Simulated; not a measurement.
## Al8Ga8N15: geometry relaxation (part 4 of 4)

Al8Ga8N15 (defect cell, 31 atoms in the cell); DFT PBE, scalar-relativistic, plane waves, PAW, spin-polarised; cutoff 420 eV, 2×2×2 k-mesh, Gaussian smearing of 0.01 eV, collinear spins. The structure derives from a Materials Project entry. It belongs to a series of runs on one base structure; here: N vacancy (site g), charge +0, atoms relaxed at the host's cell.

Trajectory as extended XYZ, continued:
```
31
Lattice="6.3365 0.0000 -4.4631 -6.3365 0.0000 -4.4631 0.0000 6.3365 4.4631" Properties=species:S:1:pos:R:3:forces:R:3 step=8 energy=-40348.48371
Al   -1.5841    1.6252   -2.2088    0.0000  -0.0045   0.0022
Al   -1.5841    4.7113    2.2544    0.0000   0.0045   0.0022
Al    1.5935    1.5749   -2.2247   -0.0011   0.0061   0.0015
Al   -4.7618    1.5749   -2.2247    0.0011   0.0061   0.0015
Al    1.5747    4.7617   -2.2247    0.0011  -0.0061   0.0015
Al    1.5935    4.7617    2.2385   -0.0011  -0.0061   0.0015
Al    4.7524    1.5689   -2.2395    0.0000   0.0005   0.0001
Al   -1.5841    4.7677   -2.2395    0.0000  -0.0005   0.0001
Ga   -0.0392    0.0000   -0.0921    0.0100   0.0000  -0.0039
Ga    0.0045    3.1718   -4.4595   -0.0056  -0.0002   0.0028
Ga   -3.1536    0.0000   -4.4537   -0.0040   0.0000  -0.0041
Ga    3.2075    0.0000   -4.5552   -0.0100   0.0000  -0.0039
Ga    3.1638    3.1718    0.0037    0.0056  -0.0002   0.0028
Ga   -3.1728    3.1647    0.0037    0.0056   0.0002   0.0028
Ga   -0.0147    0.0000   -4.4537    0.0040   0.0000  -0.0041
Ga    0.0045    3.1647    0.0037   -0.0056   0.0002   0.0028
N     4.7524    3.1537   -1.1521    0.0000  -0.0046   0.0017
N     1.6294    0.0000   -1.1669    0.0016   0.0000   0.0048
N     1.5389    0.0000   -5.6301   -0.0016   0.0000   0.0048
N     1.5841    3.1683   -1.1684    0.0000   0.0000  -0.0084
N    -4.7524    3.1683   -1.1684    0.0000   0.0000  -0.0084
N    -1.5841    0.0000   -5.6245    0.0000   0.0000   0.0034
N    -1.5841    3.1829   -1.1521    0.0000   0.0046   0.0017
N    -3.1580    1.5753   -3.2701   -0.0007   0.0007  -0.0007
N     3.1785    4.7612   -3.2701   -0.0007  -0.0007  -0.0007
N    -0.0102    1.5753   -3.2701    0.0007   0.0007  -0.0007
N    -0.0042    1.5773   -7.7699   -0.0018  -0.0017  -0.0005
N    -0.0042    4.7592   -3.3067   -0.0018   0.0017  -0.0005
N    -0.0102    4.7612    1.1930    0.0007  -0.0007  -0.0007
N     3.1724    1.5773   -3.3067    0.0018  -0.0017  -0.0005
N    -3.1641    4.7592   -3.3067    0.0018   0.0017  -0.0005
```

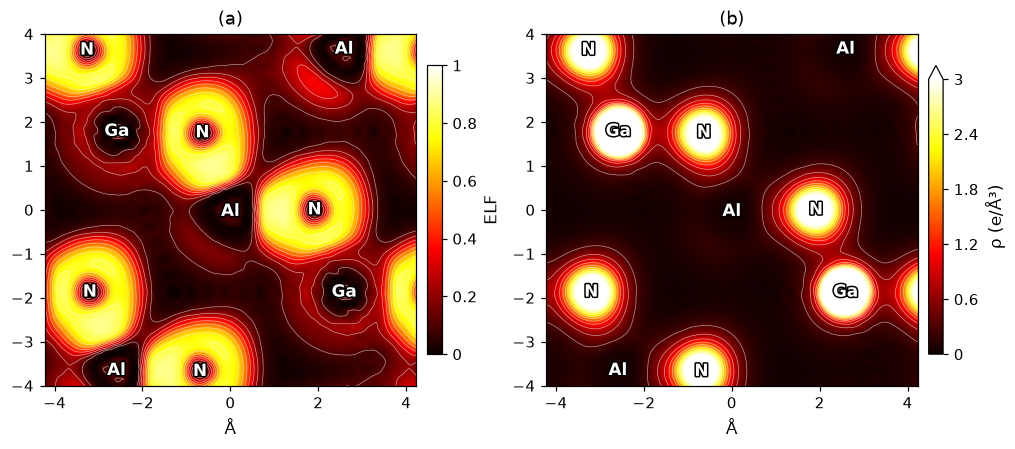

(a) ELF; (b) valence pseudo-density on the (010) plane of the calculation cell. Atoms in the plane: Al, Ga and N. Al–N (1.88 Å): ρ is about 0.7 e/Å³ halfway; the ELF peaks at about 0.90 between the atoms (a polar covalent bond). Ga–N (1.95 Å): the density is about 0.75 e/Å³ at the midpoint; the ELF is about 0.45 at the midpoint. Ga–N (1.99 Å): ρ at the midpoint is about 0.69 e/Å³; the ELF is about 0.45 at the midpoint. Away from the nuclei the density in this plane falls to 0.01 e/Å³ at its lowest. The plotted fields are those of the smooth pseudo-waves, so they aren't physical inside the PAW spheres.

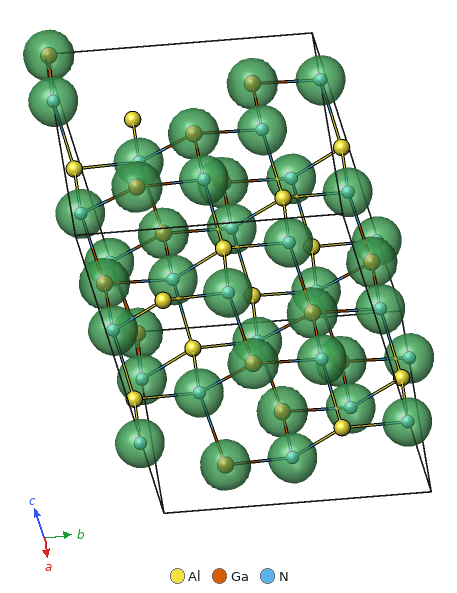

Isosurface of the valence charge density (pseudo) at 1.5 e/Å³ (green), seen at an oblique angle. Sticks mark near contacts. The outline is the calculation cell. At this value the density breaks into separate islands; it holds about 50 % of the electrons treated as valence (semicore included). It is pinched off along the Al–N (1.88 Å), Ga–N (1.95 Å) and Ga–N (1.99 Å) contacts. On the grid the lowest density along these lines, outside the cores, is 0.58 e/Å³ (Al–N, 1.88 Å), 0.74 e/Å³ (Ga–N, 1.95 Å) and 0.66 e/Å³ (Ga–N, 1.99 Å).

Cost: the PBE relaxation behind this (31 atoms in its input) needed 64 s on 4 threads of Intel Xeon Platinum 8581C (Emerald Rapids), with a peak memory of 1.3 GiB. Launch command: `dft run input.yaml --threads 4 --pin off --max-ram 6144MiB --backend cpu --events-out ev --progress --plain --runs-dir out`. The machine was shared, and the program was a development build.
